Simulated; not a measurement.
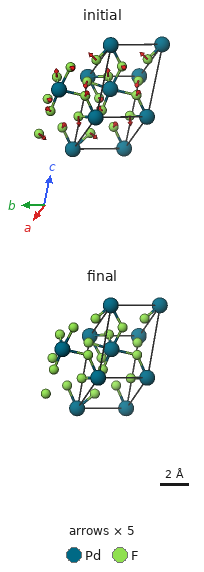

The structure of crystalline PdF4 (built on the database structure type) before (top) and after (bottom) a relaxation, at one scale. The red arrows give the displacements (the part carried along by the change of the cell is left out), magnified 5 times.

Style: ball-and-stick. Shown: the cell of the calculation, repeated 1 × 2 × 1 with one cell outlined, from a free direction.

Method: DFT, r2SCAN+rVV10, plane waves, PAW.

Input
```yaml
crystal:
  lattice:
    - [5.4952163981, 0.0019503267, -6.24318e-05]
    - [-2.265998777, 5.0062045549, 1.35232e-05]
    - [-1.6146621748, -2.5040889279, 4.6439995645]
  atoms:
    - { symbol: Pd, position: [0.2589027762, 0.7595310002, 0.502262013] }
    - { symbol: Pd, position: [0.0088973215, 0.0095185252, 0.0022575359] }
    - { symbol: F, position: [0.4260061849, 0.2167542925, 0.2014710531] }
    - { symbol: F, position: [0.0169263574, 0.2274152621, 0.8030396074] }
    - { symbol: F, position: [0.0083710212, 0.3010474786, 0.3048277165] }
    - { symbol: F, position: [0.9978516381, 0.7064157563, 0.699686528] }
    - { symbol: F, position: [0.5504098976, 0.7589759391, 0.8048378054] }
    - { symbol: F, position: [0.9557725619, 0.7484620935, 0.1996821831] }
    - { symbol: F, position: [0.4768046876, 0.7675632843, 0.3030571412] }
    - { symbol: F, position: [0.4661375536, 0.1766393683, 0.7014704163] }
kpoints:
  mp_grid: { grid: [6, 6, 6] }
hamiltonian:
  xc: r2scan
  dispersion: rvv10
scf:
  occupations: { method: fermi_dirac, width: 0.03 }
relax:
  f_tol: 0.01
  cell: {}
  max_steps: 120
```

Run as
```bash
dft run input.yaml --threads 4 --pin off --max-ram 4608MiB --backend cpu --events-out ev --progress --plain --runs-dir out
```

Q: Describe what moved and what it gained.

A: The run was cut off at its time limit before the relaxation converged, so the last structure is only a point on the way. Over 4 accepted moves (5 points after the start) the energy falls by 6.5 meV per atom. The largest force component goes from 0.087 to 0.061 eV/Å. Pressure: −1.51 GPa at the start and 0.12 GPa at the end. The line search rejected the trial step at point 2 of the run, counted from 0. The largest moves relative to the cell, 0.17 Å, are those of F3, F4, F9 and F10. F9 goes along [3 1 2]. Largest moves by element: F 0.17 Å, Pd 0.01 Å. Cell: a = b 5.495 → 5.343 Å (−2.8 %), c 5.518 → 5.491 Å (−0.5 %), α 107.0° → 105.6°, β 107.0° → 105.6°, γ 114.3° → 116.5°. Volume −5.7 %. Among the contacts that change: Pd1–F7 1.948 → 1.937 Å, Pd1–F5 2.021 → 2.013 Å. Bond angles that change, for instance: F5–Pd1–F6 82.1° → 85.1°, F7–Pd1–F8 178.0° → 175.5°. The space group stays Fdd2 (No. 43).

Time and hardware: the r2SCAN+rVV10 relaxation behind this (10 atoms in its input) was stopped at its time limit after 7.7 min of wall time on 4 threads of Arm Neoverse N1, with a peak memory of 1.3 GiB. The host was shared, and the program was a development build.
